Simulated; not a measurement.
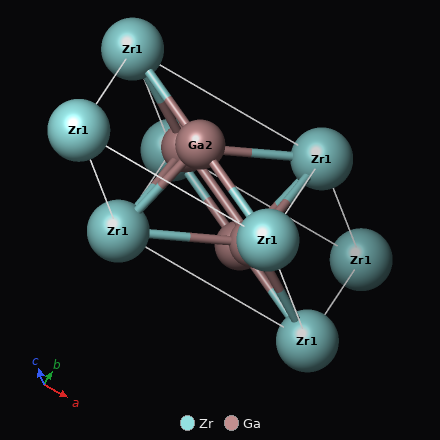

The system is ZrGa3 (I4/mmm, No. 139; 4 atoms in the cell); the picture shows the reference structure. 
- The energy is mapped over volume and the cell's shape.
- Coordinates scanned: (1) volume per atom; (2) c/a of the conventional cell.
- Nothing is relaxed (symmetry fixes all fractional coordinates).
- The scan uses a 5 × 5 grid.
- Points are written as (first, second).
- Energies: meV/atom, counted from the lowest grid point.
- The calculation used an electronic-structure code, DFT PBE, scalar-relativistic, plane waves, PAW. Settings: cutoff 420 eV, k-mesh 16×16×16, gaussian smearing 0.15 eV, no spin polarisation.

Its coordinates:

```yaml
crystal:
  lattice:
    - [-1.95838, 1.95838, 4.59003]
    - [1.95838, -1.95838, 4.59003]
    - [1.95838, 1.95838, -4.59003]
  atoms:
    - { symbol: Zr, position: [0.00000, 0.00000, 0.00000] }
    - { symbol: Ga, position: [0.50000, 0.50000, 0.00000] }
    - { symbol: Ga, position: [0.75000, 0.25000, 0.50000] }
    - { symbol: Ga, position: [0.25000, 0.75000, 0.50000] }
```

Range: volume per atom from 15.49 to 19.72 Å³; c/a of the conventional cell from 2.078 to 2.644.

> What landscape does the calculation give?

The lowest grid point is at (17.60 Å³, 2.344). It is the only kind of minimum in the scanned range. The highest grid point, (15.49 Å³, 2.644), lies 227 meV/atom above the lowest. Round the minimum the two coordinates are weakly coupled (coupling −0.08 in units of the two stiffnesses).

```csv
"c/a of the conventional cell ↓, volume per atom →",15.49,16.55,17.60,18.66,19.72
2.644,227,128,87,88,118
2.490,134,50,21,33,74
2.344,99,22,0,17,63
2.207,115,39,19,36,82
2.078,174,95,71,85,126
```

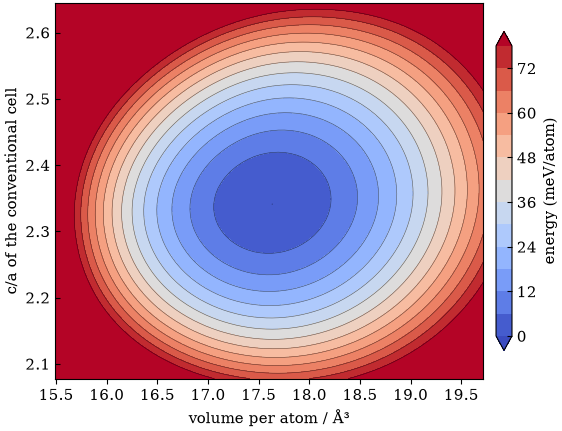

Drawn: filled contours, one colour for all values above the top of the scale. Between grid points the surface is interpolated.

Each point was launched as `dft run input.yaml --threads 2 --pin off --max-ram 4096MiB --backend cpu --events-out ev --progress --plain --runs-dir out`. Time for the 25 points that were run: 17 min on 2 threads of Arm Neoverse N1 (shared host).
